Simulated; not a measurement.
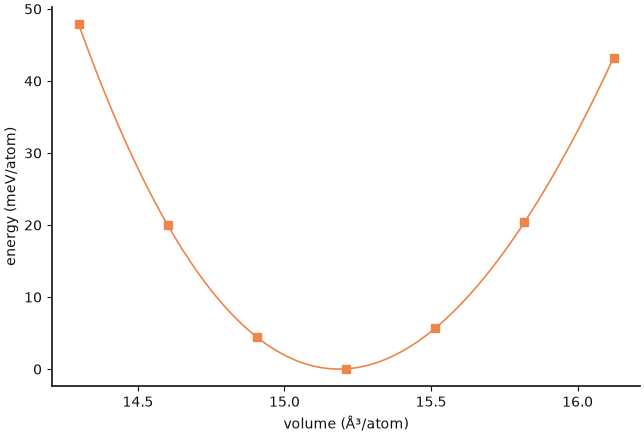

The plot gives the computed energy against volume for NbRu, space group P4/mmm (No. 123).

Structure:
```
CELL_PARAMETERS angstrom
3.00000 0.00000 0.00000
0.00000 3.00000 0.00000
0.00000 0.00000 3.38000
ATOMIC_POSITIONS crystal
Ru 0.50000 0.50000 0.50000
Nb 0.00000 0.00000 0.00000
```

Computed with an electronic-structure code: plane-wave DFT, no spin polarisation; energies at scaled volumes of the given cell, shape and fractions fixed, counted from the fit's minimum, third-order Birch-Murnaghan fit. Level: LDA.

k mesh 9×9×8; occupations Fermi–Dirac; smearing width 0.05 eV; potentials built-in PAW; wave cutoff 420 eV; density cutoff 1680 eV.

This calculation gives: equilibrium volume 15.19 Å³/atom and bulk modulus 266 GPa.

Now the level changes from LDA to r2SCAN. The second calculation uses wave cutoff 500.0 eV. What happens?

The equilibrium volume rises from 15.19 to 15.78 Å³/atom (+3.9 %) and the bulk modulus falls from 266 to 247 GPa (−7.1 %).

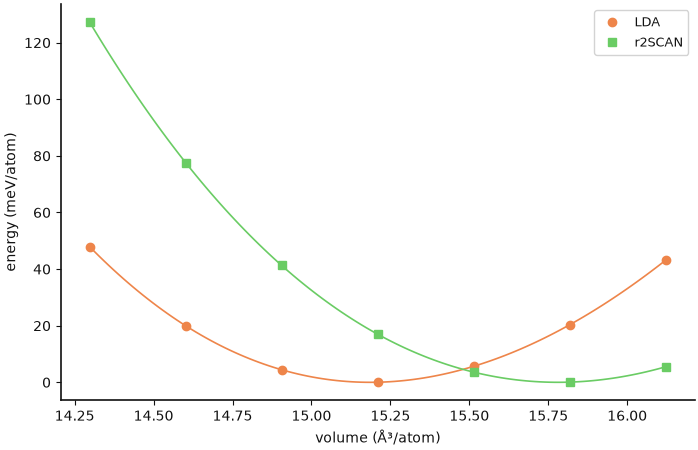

The two results together.

For both, limits of the calculation: the atomic fractions, and in a volume scan the shape, are frozen while scaling, which makes layered, chain and framework solids too stiff.

V0 and the bulk modulus come from third-order Birch–Murnaghan fits.

Wall time of the runs with 2 atoms in the input: LDA single point (7 runs), 1.2 to 2 s each; r2SCAN single point (7 runs), 4 to 5.1 s each; LDA equation of state, 11 s; r2SCAN equation of state, 32 s. They ran on 2 threads of AMD EPYC 7R43 (Zen 3) or Intel Xeon at 2.7 GHz. The times give a sense of scale, and aren't a controlled comparison. The hosts were shared, and the program was a development build.
